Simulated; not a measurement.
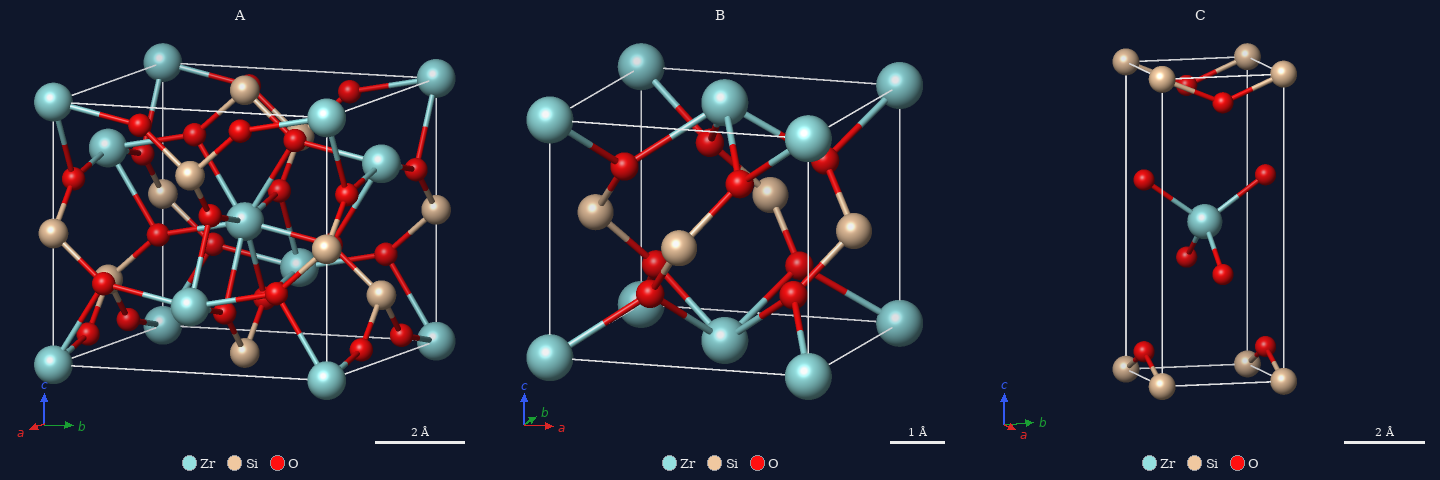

Three structures of ZrSiO4, each relaxed to rest (conventional cells in solid outline, small ones repeated, each panel with its own scale). Method: DFT PBE, scalar-relativistic, plane waves, PAW, without spin polarisation.

> Name the structure in each panel.

A: 24 atoms a cell on a body-centred tetragonal lattice, I4_1/amd; B: 12 atoms a cell on a primitive tetragonal lattice, P4/nbm; C: 6 atoms a cell on a primitive tetragonal lattice, P-4m2.

> Rank them by energy, lowest first.

A, then B (+145 meV/atom) and C (+590 meV/atom), energies at zero smearing.

> Collect the results in a table.

| panel | structure | E − E(lowest) (meV/atom) | volume (Å³/atom) | gap (eV) |
| --- | --- | --- | --- | --- |
| A | I4_1/amd | 0 | 11.2 | 4.64 |
| B | P4/nbm | 145 | 9.9 | 3.34 |
| C | P-4m2 | 590 | 13.1 | 2.75 |

Some of these may be structure types tried for this composition rather than known phases, and the most stable form need not be among them. Gaps are taken on the k-mesh, the band path or extra points of each run.

Wall-clock times: PBE single point (48 atoms), 15 s on 4 threads of Arm Neoverse N1; PBE cell relaxation (2 runs, 12 atoms), 3.5 to 4 min each on 2 threads of Intel Xeon Platinum 8375C (Ice Lake). Each time covers all that its run computed. The hosts were shared, so the times are rough. The program was a development build.
